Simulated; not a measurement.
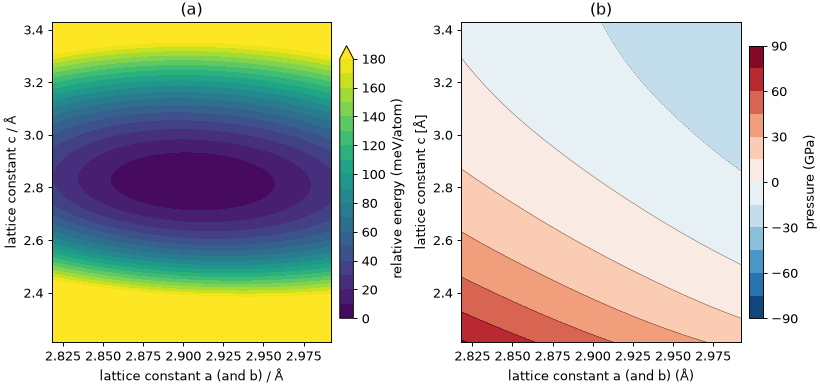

BeB2 (P6/mmm, No. 191; 3 atoms in the cell). 
- The energy is mapped over the lattice constants a and c of the conventional cell.
- The first coordinate is: lattice constant a (and b); the second: lattice constant c.
- Nothing is relaxed (symmetry fixes all fractional coordinates).
- The scan uses an 11 × 11 grid.
- Points are written as (first, second).
- Energies: meV/atom, counted from the lowest grid point.
- The calculation used DFT PBE+D3(BJ), scalar-relativistic, plane waves, PAW. Settings: cutoff 520 eV, k-mesh 15×15×14 in the order of the run's cell vectors, gaussian smearing 0.15 eV, no spin polarisation.

Panel (a) is the energy; panel (b) is the computed pressure, in GPa.

In the figure: filled contours, one colour for all values above the top of the scale. Between grid points the surface is interpolated.

> How does the pressure vary over the map, and what is it at the lowest grid point?

It runs from −24 GPa at (2.992 Å, 3.430 Å) to 76 GPa at (2.818 Å, 2.211 Å). At the lowest grid point, (2.905 Å, 2.821 Å), it is 0 GPa.

```tsv
lattice constant c ↓, lattice constant a (and b) →	2.818	2.835	2.853	2.870	2.888	2.905	2.923	2.940	2.957	2.975	2.992
3.430	−3	−5	−8	−10	−13	−15	−17	−19	−21	−23	−24
3.308	0	−3	−6	−9	−11	−13	−16	−18	−20	−22	−23
3.186	3	0	−3	−6	−9	−11	−14	−16	−18	−20	−22
3.064	7	3	0	−3	−6	−8	−11	−13	−16	−18	−20
2.942	12	8	5	1	−2	−5	−7	−10	−13	−15	−17
2.821	18	14	10	7	3	0	−3	−6	−9	−11	−14
2.699	25	21	17	13	9	6	2	−1	−4	−7	−9
2.577	34	30	25	21	17	13	9	6	2	−1	−4
2.455	45	40	35	31	26	22	18	14	10	7	3
2.333	59	53	48	43	38	33	28	24	20	16	12
2.211	76	70	64	58	52	47	42	38	33	29	25
```

Run time: the run behind this (3 atoms in its input) took 5 min on one thread of Arm Neoverse V2. Command: `dft run input.yaml --threads 1 --pin off --max-ram 2048MiB --backend cpu --events-out ev --progress --plain --runs-dir out`. The host was shared with other jobs. The program was a development build.
